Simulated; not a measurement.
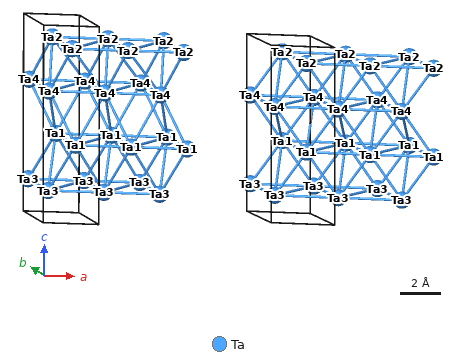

Two geometries of a crystal of Ta (set up in P1), drawn at one scale. One is the start of a relaxation, the other its converged end. A ball-and-stick model of the cell of the calculation, repeated 3 × 2 × 1 with one cell outlined, seen slightly off an axis.

These are results of DFT LDA, scalar-relativistic, plane waves, PAW, not measurements. (plane-wave cutoff 420 eV; k-point mesh 12 × 12 × 4; occupations gaussian; smearing width 0.15 eV; no spin polarisation; cell and atoms relaxed; force threshold 0.01 eV/Å; at most 80 steps)

### Which geometry has the lower energy?

The right one is the relaxed one. Case: all atoms moved at random, sigma 0.1 Å for each component, cell strained at random, sigma 0.01; relaxed back. Ta2 moves most relative to the cell: 0.44 Å roughly along [2 3 0]. The drawn cell changes as follows: a 2.854 → 3.253 Å (+14.0 %), b 2.807 → 2.812 Å (+0.2 %), c 10.263 → 9.210 Å (−10.3 %), α 90.4° → 90.0°, β 89.6° → 90.0°, γ 120.1° → 125.3°; the volume changes by −3.4 %. Among the contacts that change: Ta2–Ta3 4.203 → 3.250 Å, Ta2–Ta4 4.069 → 3.250 Å, Ta1–Ta3 4.059 → 3.250 Å, Ta1–Ta4 4.047 → 3.250 Å. New near contacts form: Ta1–Ta4 (4.05 → 3.25 Å). The space group (tolerance 0.01 Å) goes from P1 (No. 1) to Fmmm (No. 69). The energy falls by 1.296 eV per cell of the calculation in 9 accepted moves (11 points after the start). The largest force component goes from 1.4 to 0.00055 eV/Å. The pressure goes from −0.65 to 0.01 GPa. The line search rejected the trial step at point 1 of the run, counted from 0. The SCF was repeated once at an unchanged geometry on a basis and grid sized afresh for the cell, which shifted the energy by 3.0 meV per cell of the calculation at most. The run took 2.9 min on 1 thread of AMD EPYC 9R45 96-Core Processor (Zen 5), on a shared host, peak memory 0.79 GiB.
